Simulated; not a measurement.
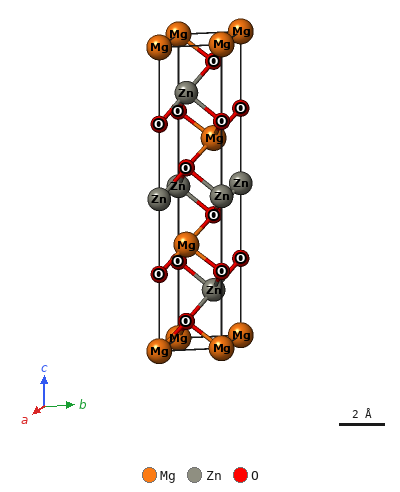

*The structure as given in the input (ball-and-stick view of the cell 3 times as large as that of the calculation, set on its symmetry axes, seen slightly off an axis).*

Near neighbours in the crystal (not all of them lie inside the picture): Mg has 6 O at 2.02 Å; Zn has 6 O at 2.07 Å; O has 3 Mg at 2.02 Å and 3 Zn at 2.07 Å.

# Single-point calculation, with input and output: MgZnO2

- system: MgZnO2 (R-3m, 4 atoms in the cell)
- method: DFT LDA, scalar-relativistic, plane waves, PAW, no spin polarisation

The structure derives from a Materials Project entry. It belongs to a series of runs on one base structure; here: strain -0.050 along x and y, -0.050 along z, atoms carried along. Figures and captions count atoms from 1; the log counts them from 0 in places.

Input:
```yaml
crystal:
  lattice:
    - [1.4457232932, 0.8346887325, 4.6991465795]
    - [-1.4457232932, 0.8346887325, 4.6991465795]
    - [0.0, -1.6693774651, 4.6991465795]
  atoms:
    - { symbol: Mg, position: [0.0, 0.0, 0.0] }
    - { symbol: Zn, position: [0.5, 0.5, 0.5] }
    - { symbol: O, position: [0.252913, 0.252913, 0.252913] }
    - { symbol: O, position: [0.747087, 0.747087, 0.747087] }
basis:
  ecutwfc: 420
kpoints:
  mp_grid: { grid: [12, 12, 12] }
hamiltonian:
  xc: lda
scf:
  occupations: { method: gaussian, width: 0.05 }
output:
  forces: true
  stress: true
  eigenvalues: true
```

Hardware: 1 thread of an x86-64 CPU, shared host.

Launch command:
```bash
dft run input.yaml --threads 1 --pin off --max-ram 1228MiB --backend cpu --events-out ev --progress --plain --runs-dir out
```

The program's output:
```
basis.fft_grid_basis auto: the FFT boxes are laid along the combinations [[1, 0, -1], [0, 1, -1], [0, 0, 1]] of the cell's own vectors, 2.891, 2.891 and 4.987 Å long. The dense box has 20×20×36 points. Along the cell's own vectors, as sized, it would have 36×36×36, 3.24 times as many. Of the 12 symmetry operations that the crystal satisfies within crystal.symmetry.tolerance (time reversal apart; of a slab, those that keep its plane) the dense box along the cell's own vectors carries 12, and the one as laid loses 8 of those. basis.fft_grid_basis: typed keeps the cell's own vectors: state it where this run's energies or levels are differenced outside the engine with another run's, or held beside a run that keeps those vectors.
Engine: dft, x86_64-unknown-linux-gnu
Pseudopotentials: kind: paw
Pseudopotential: Mg, paw, valence charge 10, recommended cutoff 420 eV (normal), Mg.paw
Pseudopotential: Zn, paw, valence charge 12, recommended cutoff 420 eV (normal), Zn.paw
Pseudopotential: O, paw, valence charge 6, recommended cutoff 420 eV (normal), O.paw
Functional definition: SPW92
  exchange = slater_x
  correlation = pw_c
Crystal: 4 atoms, lattice volume = 34.024 Å³
Basis set: ecut = 420 eV, 663 PW (Γ), FFT grids on a1−a3, a2−a3, a3
Bands: 21, of which v1, the nominal top of the filled ones, is band 17 counted from 1 (16 counted from 0)
Symmetry: 12 space group operations
Space group: R-3m (ITA 166), of the structure as read, at distance tolerance 3.2e-5 Å
k-points: 189 of 1728
Non-local potential: Mg, projectors of the file, l = 0: 3, l = 1: 2, l = 2: 1
Non-local potential: Zn, projectors of the file, l = 0: 2, l = 1: 2, l = 2: 3, l = 3: 1
Non-local potential: O, projectors of the file, l = 0: 2, l = 1: 2, l = 2: 1
PAW form: soft (Blöchl's): semilocal exchange-correlation on the pseudo side does not see the compensation charge
PAW frozen core: Mg, regenerated for the run's functional, and the local potential with it (the file was generated under x = pbe(κ = 0.804, μ = 0.2195149727645171), c = pbe(β = 0.06672455060314922))
PAW frozen core: Zn, regenerated for the run's functional, and the local potential with it (the file was generated under x = pbe(κ = 0.804, μ = 0.2195149727645171), c = pbe(β = 0.06672455060314922))
PAW frozen core: O, regenerated for the run's functional, and the local potential with it (the file was generated under x = pbe(κ = 0.804, μ = 0.2195149727645171), c = pbe(β = 0.06672455060314922))
PAW one-centre angular grid: Mg, 110 points (default); XC on 64 Gauss nodes
PAW one-centre angular grid: Zn, 590 points (default); XC on 64 Gauss nodes
PAW one-centre angular grid: O, 110 points (default); XC on 64 Gauss nodes
Initial density: superposition of atomic densities (neutral atoms: chi_scale 0, normalization atom), corrected by the library's trained network
Initial wavefunctions: pseudopotential atomic-orbital guess
Functional: x = slater, c = lda
SCF iter   1: F=—  HF=-6261.736449 eV  |F-HF|=—  |Δ(HF+E_count)|=         —  Δρ=2.03e-2  dr2=1.09e-1  ethr=1.77e-3  ⟨swp⟩=5.8  Hψ=19153  notcnv=0
preconditioner: auto → none  [insulator: Δε(μ)=3.288 eV  Ē_g=15.306 eV  σ=0.050 eV  W_gap=1.00  n_scr=16 (ndim 8)  ℏωp=32.5 eV  f_vac=0.000  D(μ)=0.00/eV (n_scr^D=0)  ε∞_Penn≈5.5]
SCF iter   2: F=—  HF=-6261.701156 eV  |F-HF|=—  |Δ(HF+E_count)|=   3.53e-2  Δρ=4.65e-3  dr2=6.77e-3  ethr=3.20e-4  ⟨swp⟩=2.9  Hψ=8560  notcnv=0
SCF iter   3: F=—  HF=-6261.699030 eV  |F-HF|=—  |Δ(HF+E_count)|=   2.13e-3  Δρ=2.49e-3  dr2=9.33e-4  ethr=1.99e-5  ⟨swp⟩=2.5  Hψ=7446  notcnv=0
SCF iter   4: F=—  HF=-6261.698632 eV  |F-HF|=—  |Δ(HF+E_count)|=   3.98e-4  Δρ=6.98e-4  dr2=7.60e-5  ethr=2.75e-6  ⟨swp⟩=2.0  Hψ=6128  notcnv=0
SCF iter   5: F=—  HF=-6261.698598 eV  |F-HF|=—  |Δ(HF+E_count)|=   3.49e-5  Δρ=1.23e-4  dr2=2.20e-6  ethr=2.24e-7  ⟨swp⟩=2.0  Hψ=5959  notcnv=0
SCF iter   6: F=-6261.698597 eV  HF=-6261.698597 eV  |F-HF|=3.28e-9  |Δ(HF+E_count)|=   4.10e-7  Δρ=2.05e-5  dr2=5.45e-8  ethr=2.94e-10  ⟨swp⟩=3.6  Hψ=17423  notcnv=0
SCF 1 converged in 6 iterations: F = -6261.698597 eV  dr2 = 5.45e-8
  greatest PAW one-centre occupation: 1.001 electrons in one spin orbital (limit 2), on the Mg atom at site 0 (counted from 0), in its partial waves of l = 1
SCF converged after 6 iterations
Free energy (F): -6261.698597 eV
Harris-Foulkes:  -6261.698597 eV  (|F-HF|=3.28e-9)
Internal energy: -6261.698597 eV  (E = F + TS)
E sigma→0 (E₀):  -6261.698597 eV
Fermi energy:    12.343940 eV
--- Per-component energies (eV) ---
  E_band       = -165.831213
  E_kinetic    = 568.072689
  E_local      = -3148.097250  (includes V_loc(G=0)·N_el)
  E_nonlocal   = 820.975685
  E_hartree    = 1192.945898
  E_xc         = -313.457284
  E_vxc        = -283.013282  (∫ρ·V_xc dr)
  E_paw        = -2328.033952  (= ΣΔE_a)
  E_vpaw       = -509.675319  (= ΣTr[D̂ρ^β])
  E_aug_tail   = 0.004749  (compensation charges beyond the density's cutoff)
  E_ewald      = -3056.010596
  E_core_change = 1.901464  (= ΣΔE_core)
  E_smearing   = -0.000000  (= −TS)
  E_closure    = 0.000000  (closes the sum)
  Σ components = -6261.698597   (vs F -6261.698597, Δ=0.00e0)
--- Forces (eV/Å), atoms counted from 1 ---
  atom   1  Mg    -0.00000000     0.00000000     0.00000000
  atom   2  Zn    -0.00000000    -0.00000000     0.00000000
  atom   3  O      0.00000000     0.00000000    -0.13064308
  atom   4  O      0.00000000    -0.00000000     0.13064308
  max |Σ_I F_I| component: 2.78e-17 eV/Å
--- Stress (GPa, compression-positive) ---
       16.877256       0.000000       0.000000
        0.000000      16.877256       0.000000
        0.000000       0.000000      15.979805
  P = ⅓ Tr σ = 16.5781 GPa (165.781 kbar)
--- Band table (eV; the first three rows and the last of 189) ---
  k-point 0: bands = ["-61.1701", "-28.6374", "-28.5694", "-28.5694", "-7.9993", "-6.1949", "3.4608", "5.3497", "5.3497", "6.2458", "6.2458", "6.8158", "9.6722", "9.6722", "9.6825", "10.2231", "10.2231", "14.0567", "17.5257", "23.0776", "25.5355"]
  k-point 1: bands = ["-61.1695", "-28.6360", "-28.5762", "-28.5709", "-7.9099", "-6.1747", "3.5841", "5.3169", "5.3791", "6.2021", "6.2214", "6.8015", "9.1798", "9.4425", "9.6264", "10.1798", "10.2195", "14.5272", "17.9207", "22.9827", "24.7220"]
  k-point 2: bands = ["-61.1677", "-28.6321", "-28.5946", "-28.5749", "-7.6550", "-6.1187", "3.9243", "5.2442", "5.4468", "6.0159", "6.1769", "6.7441", "8.3419", "8.7642", "9.4699", "10.0906", "10.1609", "15.5423", "18.8732", "22.6531", "23.3745"]
  k-point 188: bands = ["-61.1701", "-28.6380", "-28.5695", "-28.5695", "-7.2012", "-7.2001", "4.8240", "5.4029", "5.4029", "6.2539", "6.2539", "6.8429", "7.4482", "9.2048", "9.2048", "10.6307", "10.6307", "16.2770", "17.1939", "23.3027", "23.5669"]
```

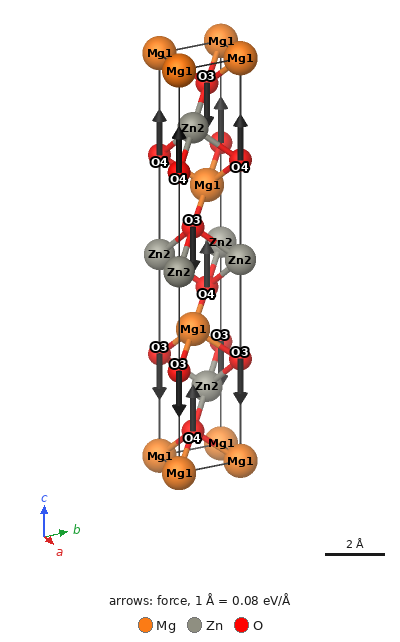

*Forces on the atoms as black arrows (ball-and-stick view of the cell 3 times as large as that of the calculation, set on its symmetry axes, seen slightly off an axis; atoms are numbered from 1 in the order of the input).*

The largest act on O3, O4 (0.13 eV/Å). The geometry is not a stationary point of this energy.

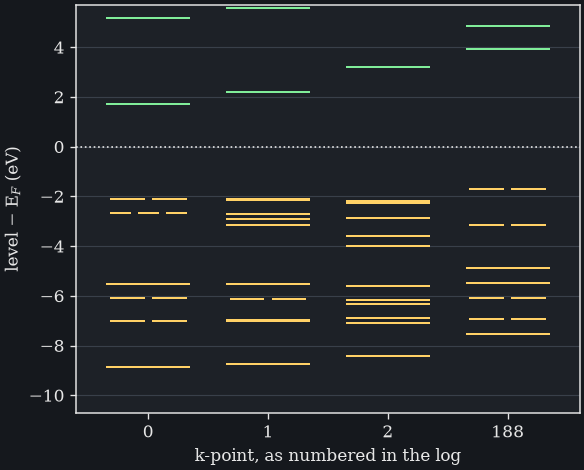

*Kohn–Sham levels near the Fermi level (dotted) at the few k-points that the log prints; levels within 0.02 eV of each other stand side by side.*

Among these points the highest filled and lowest empty levels are 3.43 eV apart, which is the gap on the mesh.

Summary:

| quantity | value |
| --- | --- |
| outcome | converged |
| space group (tolerance 0.01 Å) | R-3m (166) |
| electrons treated | 34 |
| free energy | −6261.6986 eV |
| Fermi energy | 12.344 eV |
| gap on the k-point mesh | 3.43 eV |
| pressure | 16.58 GPa |
| largest force (length of the vector) | 0.131 eV/Å |
| wall time | 4 s |
| peak memory | 0.44 GiB |

Remarks:

The cell is under a pressure of 16.6 GPa at this level, so it is not at its volume of zero pressure.
